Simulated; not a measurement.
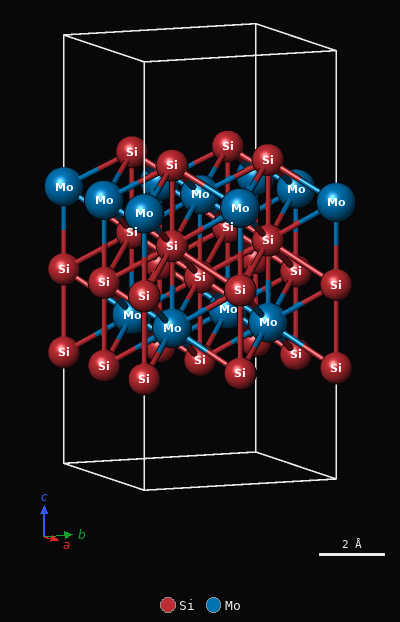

Figure 1. The input geometry (ball-and-stick view of the 2 × 2 repeat of the cell, with the vacuum cut short, seen slightly off an axis). Near neighbours in the crystal (not all of them lie inside the picture): Si has 4 Mo at 2.57 to 2.62 Å and 1 Si at 2.52 to 2.60 Å; Mo has 9 Si at 2.56 to 2.63 Å; Si has 5 Mo at 2.56 to 2.63 Å and 5 Si at 2.52 to 2.60 Å.

# MoSi2: single-point calculation

MoSi2 (slab, 6 atoms in the cell), computed with DFT PBE, scalar-relativistic, plane waves, PAW, PAW set soft_1, no spin polarisation.

The structure derives from an entry of the Crystallography Open Database. Figures and captions count atoms from 1; the log counts them from 0 in places.

### Log
```
Engine: dft, x86_64-unknown-linux-gnu
Pseudopotentials: kind: paw
Pseudopotential: Si, paw, valence charge 4, recommended cutoff 420 eV (normal), [file]
Pseudopotential: Mo, paw, valence charge 14, recommended cutoff 420 eV (normal), [file]
Functional definition: PBE
  parameter kappa = 0.804
  parameter beta = 0.06672455060314922
  exchange = pbe_x(kappa = kappa, mu = beta*pi^2/3)
  correlation = pbe_c(beta = beta)
Crystal: 6 atoms, lattice volume = 226.422 Å³
Basis set: ecut = 420 eV, 4441 PW (Γ), exchange–correlation on 48×48×300 points (8 copies of the dense FFT grid, shifted against one another)
Bands: 28, of which v1, the nominal top of the filled ones, is band 22 counted from 1 (21 counted from 0)
Symmetry: 8 space group operations
Space group: P4mm (ITA 99), of the structure as read, at distance tolerance 6.1e-5 Å
k-points: 15 of 64
Non-local potential: Si, projectors of the file, l = 0: 2, l = 1: 2, l = 2: 1
Non-local potential: Mo, projectors of the file, l = 0: 3, l = 1: 2, l = 2: 2, l = 3: 1
PAW form: soft (Blöchl's): semilocal exchange-correlation on the pseudo side does not see the compensation charge
PAW one-centre angular grid: Si, 110 points (default); XC on 64 Gauss nodes
PAW one-centre angular grid: Mo, 590 points (default); XC on 64 Gauss nodes
Initial density: superposition of atomic densities (neutral atoms: chi_scale 0, normalization atom)
Initial wavefunctions: pseudopotential atomic-orbital guess
Functional: x = pbe(κ = 0.804, μ = 0.2195149727645171), c = pbe(β = 0.06672455060314922)
SCF iter   1: F=—  HF=-12457.858155 eV  |F-HF|=—  |Δ(HF+E_count)|=         —  Δρ=4.61e-2  dr2=1.33e1  ethr=3.10e-3  p=-0.000 e·Å  D=-4.02e-7 V/Å  ΔV_dip=0.00 eV  dr2_dipole=5.82e-3  V_vac-E_F(+/−)=6.53/6.53 eV  ⟨swp⟩=10.8  Hψ=2795  notcnv=0
efield: sawtooth ramp at fractional position 0.8086 (placed from the atoms, in the widest stretch of the axis that holds none; the zero of the levels goes with the place), width 0.0400; the density the first Hamiltonian is built on has a dipole p = -0.000 e·Å; the dipole correction subtracts the counter field D = -4.02e-7 V/Å, which shifts the + side's vacuum level by +0.00 eV against the − side's; the planar-averaged density in the ramp window peaks in size at 2.0e-6 e/Å³
preconditioner: auto → LDOS  [metal: Δε(μ)=0.083 eV  Ē_g=6.750 eV  σ=0.100 eV  W_gap=0.44  n_scr=34 (ndim 8)  ℏωp=13.1 eV  f_vac=0.527  D(μ)=1.93/eV (n_scr^D=8)  β→1.0]
SCF iter   2: F=—  HF=-12458.564995 eV  |F-HF|=—  |Δ(HF+E_count)|=   7.07e-1  Δρ=6.24e-2  dr2=1.87e1  ethr=3.10e-3  p=0.036 e·Å  D=2.85e-2 V/Å  ΔV_dip=-0.62 eV  dr2_dipole=7.76e-2  V_vac-E_F(+/−)=4.34/4.97 eV  ⟨swp⟩=4.3  Hψ=1223  notcnv=0  defer=17
SCF iter   3: F=—  HF=-12455.404807 eV  |F-HF|=—  |Δ(HF+E_count)|=    3.16e0  Δρ=6.28e-3  dr2=1.82e-1  ethr=3.10e-3  p=0.010 e·Å  D=7.93e-3 V/Å  ΔV_dip=-0.17 eV  dr2_dipole=4.03e-4  V_vac-E_F(+/−)=4.90/5.07 eV  ⟨swp⟩=3.3  Hψ=1076  notcnv=0  defer=19
SCF iter   4: F=—  HF=-12455.388539 eV  |F-HF|=—  |Δ(HF+E_count)|=   1.63e-2  Δρ=2.07e-3  dr2=3.95e-2  ethr=4.13e-4  p=0.006 e·Å  D=5.11e-3 V/Å  ΔV_dip=-0.11 eV  dr2_dipole=3.55e-3  V_vac-E_F(+/−)=4.67/4.78 eV  ⟨swp⟩=2.4  Hψ=823  notcnv=0  defer=17
SCF iter   5: F=—  HF=-12455.381196 eV  |F-HF|=—  |Δ(HF+E_count)|=   7.34e-3  Δρ=8.14e-4  dr2=3.04e-3  ethr=8.97e-5  p=0.005 e·Å  D=3.87e-3 V/Å  ΔV_dip=-0.08 eV  dr2_dipole=5.88e-4  V_vac-E_F(+/−)=4.57/4.65 eV  ⟨swp⟩=2.1  Hψ=614  notcnv=0  defer=17
SCF iter   6: F=—  HF=-12455.381505 eV  |F-HF|=—  |Δ(HF+E_count)|=   3.10e-4  Δρ=2.83e-4  dr2=5.08e-4  ethr=6.92e-6  p=0.003 e·Å  D=2.71e-3 V/Å  ΔV_dip=-0.06 eV  dr2_dipole=1.37e-7  V_vac-E_F(+/−)=4.49/4.55 eV  ⟨swp⟩=2.3  Hψ=672  notcnv=0  defer=17
SCF iter   7: F=—  HF=-12455.381458 eV  |F-HF|=—  |Δ(HF+E_count)|=   4.74e-5  Δρ=1.11e-4  dr2=5.72e-5  ethr=1.16e-6  p=0.004 e·Å  D=3.02e-3 V/Å  ΔV_dip=-0.07 eV  dr2_dipole=1.24e-5  V_vac-E_F(+/−)=4.47/4.54 eV  ⟨swp⟩=2.0  Hψ=560  notcnv=0  defer=17
SCF iter   8: F=—  HF=-12455.381529 eV  |F-HF|=—  |Δ(HF+E_count)|=   7.09e-5  Δρ=3.69e-5  dr2=1.43e-5  ethr=1.30e-7  p=0.004 e·Å  D=3.37e-3 V/Å  ΔV_dip=-0.07 eV  dr2_dipole=1.97e-6  V_vac-E_F(+/−)=4.46/4.53 eV  ⟨swp⟩=2.3  Hψ=654  notcnv=0  defer=17
SCF iter   9: F=—  HF=-12455.381528 eV  |F-HF|=—  |Δ(HF+E_count)|=   1.57e-7  Δρ=1.10e-5  dr2=5.53e-7  ethr=3.26e-8  p=0.004 e·Å  D=3.56e-3 V/Å  ΔV_dip=-0.08 eV  dr2_dipole=2.21e-8  V_vac-E_F(+/−)=4.45/4.53 eV  ⟨swp⟩=2.1  Hψ=589  notcnv=0  defer=17
SCF iter  10: F=—  HF=-12455.381529 eV  |F-HF|=—  |Δ(HF+E_count)|=   1.88e-7  Δρ=5.47e-6  dr2=4.87e-7  ethr=2.27e-10  p=0.005 e·Å  D=3.62e-3 V/Å  ΔV_dip=-0.08 eV  dr2_dipole=1.22e-7  V_vac-E_F(+/−)=4.45/4.53 eV  ⟨swp⟩=21.9  Hψ=4422  notcnv=0
SCF iter  11: F=-12455.381529 eV  HF=-12455.381529 eV  |F-HF|=1.52e-9  |Δ(HF+E_count)|=   3.07e-9  Δρ=1.78e-6  dr2=1.05e-8  ethr=2.27e-10  p=0.005 e·Å  D=3.64e-3 V/Å  ΔV_dip=-0.08 eV  dr2_dipole=4.98e-11  V_vac-E_F(+/−)=4.45/4.53 eV  ⟨swp⟩=9.3  Hψ=3458  notcnv=0
SCF 1 converged in 11 iterations: F = -12455.381529 eV  dr2 = 1.05e-8
  greatest PAW one-centre occupation: 0.999 electrons in one spin orbital (limit 2), on the Mo atom at site 4 (counted from 0), in its partial waves of l = 0
```

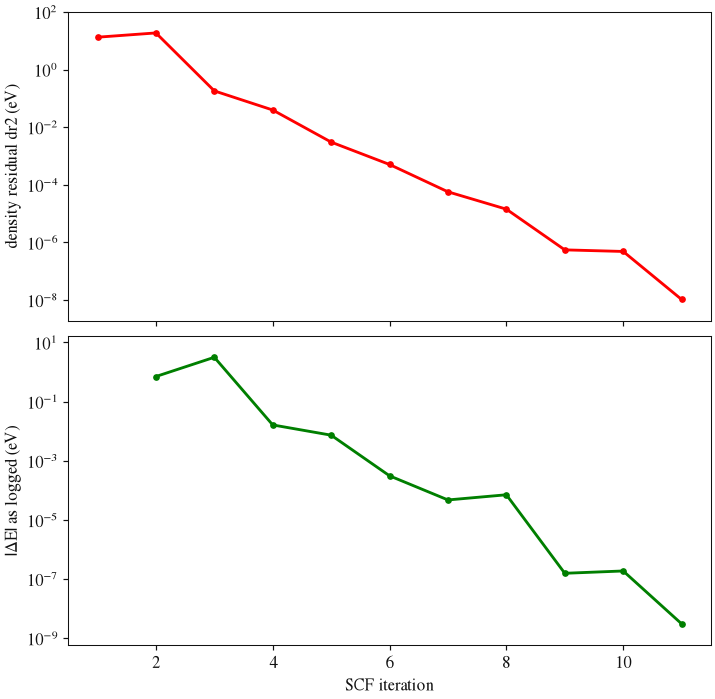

Figure 2. Convergence of the self-consistent field: density residual dr2 and size of the energy change against the SCF iteration. The residual falls almost steadily, with no more than small rises.

```
WARN: The output density's exchange-correlation potential varies sharply where the density is thin. Do not read a vacuum level from v_tot or v_xc, or from such a field of the output density. On a cell that repeats whose density bears no net charge and no dipole along the vacuum's axis use v_es (v_loc + v_h of the components); under efield.dipole_correction with no amplitude use v_es + v_field, which holds any external_charges[].barrier, or the levels of the report's work_function block, which leave it out; under a non-zero efield.amplitude the vacuum is tilted and has no level; on a cell that repeats and bears such a dipole with no correction it is tilted too, and efield.dipole_correction with no amplitude gives each side of its ramp a level where efield: is served; in a cell that repeats whose density bears a net charge (total_charge, or a fill off its count) it is curved and has none; of a slab under crystal.periodic whose density bears no net charge use v_es, which has a level on each side, short of where the two are joined; of another it falls or rises all the way out and has none; of a slab beside external_charges read slab_vacuum_level instead, which it has where they leave it neutral. The grid or the basis barely resolves most such structure, and the values can differ between equally converged runs; as a rule a tighter scf.convergence.dr2_threshold does not remove it. Where the density itself ripples (under the LDA too) a higher basis.ecutwfc lessens it. The files hold the spikes' plane waves up to the density's cutoff. Files: v_tot_of_output_density and the like, and their columns of v_z.tsv (output.write_potential); v_xc_of_output_density and the like, and their columns of v_comp_z.tsv (output.write_potential_components). Measured: with its Gaussian average of σ = 0.25 Å subtracted twice, the exchange-correlation potential is over 0.1 eV at 6 of the grid points where the equally averaged density (valence and model cores) is under 1e-3 e/Å³, and 0.135 eV at the most among them, at an averaged density of 5.9e-9 e/Å³. The input density's (outcome.potential() and, of a run that writes arrays, v_tot and v_xc) is over 0.1 eV, so measured, at 2 points of its own thin density, 0.132 eV at the most. See output.write_potential in the manual, Limitations
SCF converged after 11 iterations
Free energy (F): -12455.381529 eV
Harris-Foulkes:  -12455.381529 eV  (|F-HF|=1.52e-9)
Internal energy: -12455.361460 eV  (E = F + TS)
E sigma→0 (E₀):  -12455.371494 eV
Entropy (-TS):   -0.020069 eV (-3.345 meV/atom)
Fermi energy:    2.762230 eV
Dipole field:    D = 0.003653 V/Å  (p = 0.004571 e·Å, saw-weighted, corrected)
Work function:   Φ+ = 4.4525 eV   Φ− = 4.5325 eV
Levels:          The Fermi level and band energies are counted from a zero that moves with the ramp; work functions are not
--- Per-component energies (eV) ---
  E_band       = -654.652103
  E_kinetic    = 1014.600871
  E_local      = -29380.929127  (includes V_loc(G=0)·N_el)
  E_nonlocal   = 387.812872
  E_hartree    = 14141.995827
  E_xc         = -581.283785
  E_vxc        = -634.437880  (∫ρ·V_xc dr)
  E_paw        = -8469.648548  (= ΣΔE_a)
  E_vpaw       = -325.692877  (= ΣTr[D̂ρ^β])
  E_aug_tail   = 0.000266  (compensation charges beyond the density's cutoff)
  E_efield     = 0.000008  (sawtooth field / dipole correction)
  E_vefield    = -0.005914  (∫n·V_field dr)
  E_ewald      = 10432.090155
  E_smearing   = -0.020069  (= −TS)
  E_closure    = 0.000000  (closes the sum)
  Σ components = -12455.381529   (vs F -12455.381529, Δ=0.00e0)
--- Forces (eV/Å), atoms counted from 1 ---
  atom   1  Si     0.00000000     0.00000000     0.61641623
  atom   2  Mo    -0.00000000     0.00000000    -0.27015178
  atom   3  Si    -0.00000000     0.00000000    -0.38709601
  atom   4  Si    -0.00000000     0.00000000    -0.00131842
  atom   5  Mo     0.00000000     0.00000000     0.03394196
  atom   6  Si    -0.00000000     0.00000000     0.00823238
  max |Σ_I F_I| component: 2.43e-5 eV/Å
--- Band table (eV; the first three rows and the last of 15) ---
  k-point 0: bands = ["-57.7684", "-57.7151", "-31.8893", "-31.8585", "-31.8585", "-31.8579", "-31.7787", "-31.7787", "-9.9229", "-7.7190", "-6.2902", "-3.2899", "-2.0616", "-0.4080", "-0.0825", "0.7439", "0.7439", "1.0871", "2.1695", "2.1695", "3.2658", "3.4761", "3.5732", "3.9338", "3.9338", "4.3405", "5.7383", "5.7383"]
  k-point 1: bands = ["-57.7658", "-57.7126", "-31.8951", "-31.8848", "-31.8549", "-31.8538", "-31.8145", "-31.7753", "-9.6953", "-7.4747", "-6.1269", "-3.2761", "-1.8827", "-0.7863", "-0.1227", "0.3859", "0.8533", "0.9661", "1.8428", "2.1804", "2.4567", "2.6770", "3.5021", "4.0522", "4.3567", "4.9043", "5.0674", "6.6902"]
  k-point 2: bands = ["-57.7598", "-57.7066", "-31.9826", "-31.9004", "-31.8736", "-31.8463", "-31.8440", "-31.7669", "-9.0336", "-6.7941", "-5.6740", "-3.6152", "-1.8572", "-1.4021", "-0.5652", "0.0667", "0.8740", "0.9450", "1.3173", "1.4312", "1.8279", "2.5448", "3.4826", "3.7331", "4.4060", "4.6100", "5.9552", "6.2202"]
  k-point 14: bands = ["-57.7344", "-57.6817", "-32.0652", "-32.0652", "-31.9821", "-31.9821", "-31.8317", "-31.8041", "-6.2107", "-5.8787", "-3.3835", "-3.3835", "-2.2639", "-2.2241", "-0.8444", "-0.8444", "-0.4279", "-0.4279", "0.9782", "1.0456", "1.2540", "1.2540", "3.9407", "3.9442", "5.1845", "5.2926", "6.7891", "6.7891"]
```

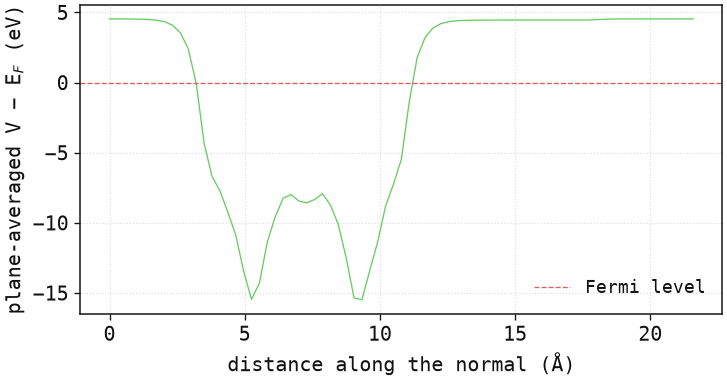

Figure 3. Plane average of the electrostatic potential energy of an electron across the cell, from the Fermi level. The vacuum level lies 4.45 eV above the Fermi level on the upper side and 4.53 eV on the lower.

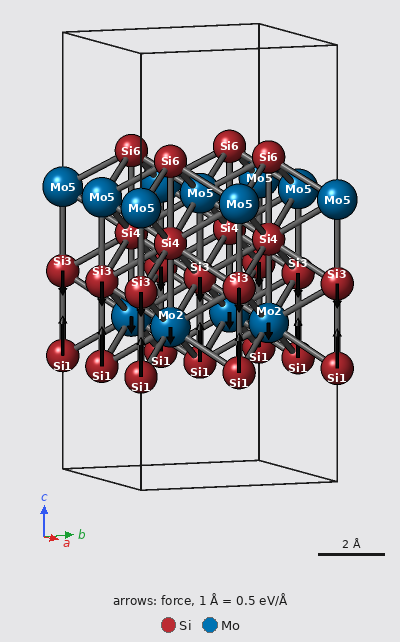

Figure 4. Forces on the atoms as black arrows (ball-and-stick view of the 2 × 2 repeat of the cell, with the vacuum cut short, seen slightly off an axis; atoms are numbered from 1 in the order of the input); the smallest are left out. The largest act on Si1 (0.62 eV/Å); Si3 (0.39 eV/Å); Mo2 (0.27 eV/Å). The geometry is not a stationary point of this energy.

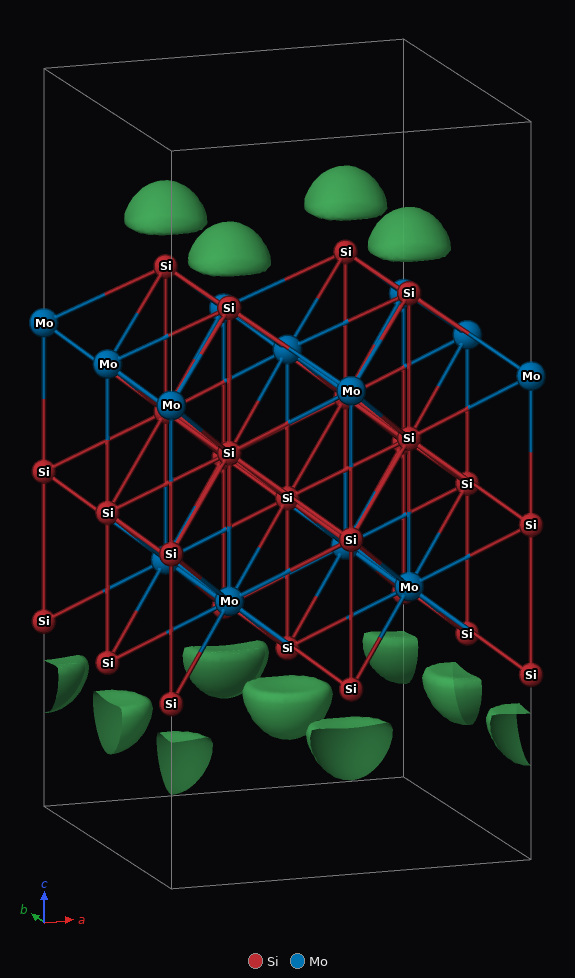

Figure 5. Isosurface of the electron localisation function at 0.85 (green), seen slightly off an axis. Core shells and regions of very low density are left out. Sticks mark near contacts. Counts are for one cell; the picture repeats the cell along the surface. Along the contacts the grid gives the following. Si–Si (2.52 Å): the ELF is about 0.55 at the midpoint. Si–Mo (2.56 Å): the ELF is about 0.40 at the midpoint. The plotted fields are those of the smooth pseudo-waves, so they aren't physical inside the PAW spheres.

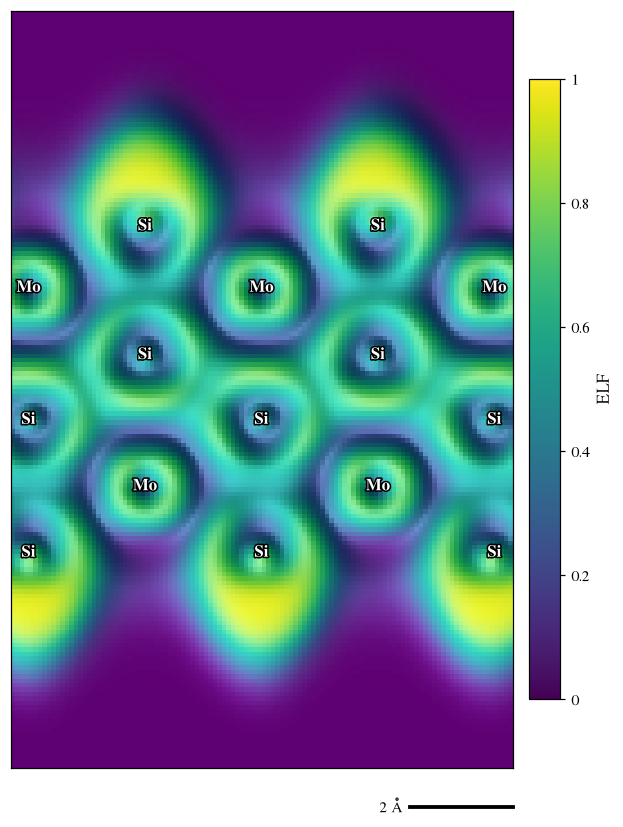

Figure 6. Electron localisation function on the (110) plane of the calculation cell, a cut from vacuum to vacuum. The section cuts through Si and Mo sites. Si–Si (2.52 Å): the ELF is about 0.55 at the midpoint. Si–Mo (2.56 Å): the ELF is about 0.40 at the midpoint. Si–Si (2.60 Å): the ELF is about 0.50 at the midpoint. Si–Mo (2.62 Å): the ELF is about 0.40 at the midpoint. The strong features right at Mo lie inside the PAW spheres (semicore, d or f shells) and say nothing about bonding.

The run was set up as follows.

### Input
```yaml
crystal:
  lattice:
    - [3.2169717285, 0.0, 0.0]
    - [0.0, 3.2169717285, 0.0]
    - [0.0, 0.0, 21.8787970046]
  atoms:
    - { symbol: Si, position: [0.0, 0.0, 0.1828254085] }
    - { symbol: Mo, position: [0.5, 0.5, 0.2421667772] }
    - { symbol: Si, position: [0.0, 0.0, 0.301508146] }
    - { symbol: Si, position: [0.5, 0.5, 0.3593659936] }
    - { symbol: Mo, position: [0.0, 0.0, 0.4192862006] }
    - { symbol: Si, position: [0.5, 0.5, 0.4743769505] }
basis:
  ecutwfc: 420
kpoints:
  mp_grid: { grid: [8, 8, 1] }
hamiltonian:
  xc: pbe
  pseudopotentials: { kind: paw, paw: { folder: soft_1 } }
scf:
  occupations: { method: gaussian, width: 0.1 }
output:
  forces: true
  eigenvalues: true
  write_density: true
  write_potential: true
  elf: true
  volumetric_format: npy
efield:
  axis: 3
  dipole_correction: true
  ramp_width: 0.04
```

Run as:
```bash
dft run input.yaml --threads 1 --pin off --max-ram 3072MiB --backend cpu --events-out ev --progress --plain --runs-dir out
```

### Results in brief

| quantity | value |
| --- | --- |
| outcome | converged |
| electrons treated | 44 |
| free energy | −12455.3815 eV |
| work function, top face | 4.45 eV |
| work function, bottom face | 4.53 eV |
| Fermi energy | 2.762 eV |
| gap on the k-point mesh | none (metallic) |
| work function (upper face) | 4.45 eV |
| largest force (length of the vector) | 0.616 eV/Å |
| hardware | 1 thread of Intel Xeon (Sapphire Rapids), 32 GiB of memory available, shared host |
| wall time | 9.9 s |
| peak memory | 0.47 GiB |

Warnings of the run: the exchange-correlation potential is rough where the density is thin.
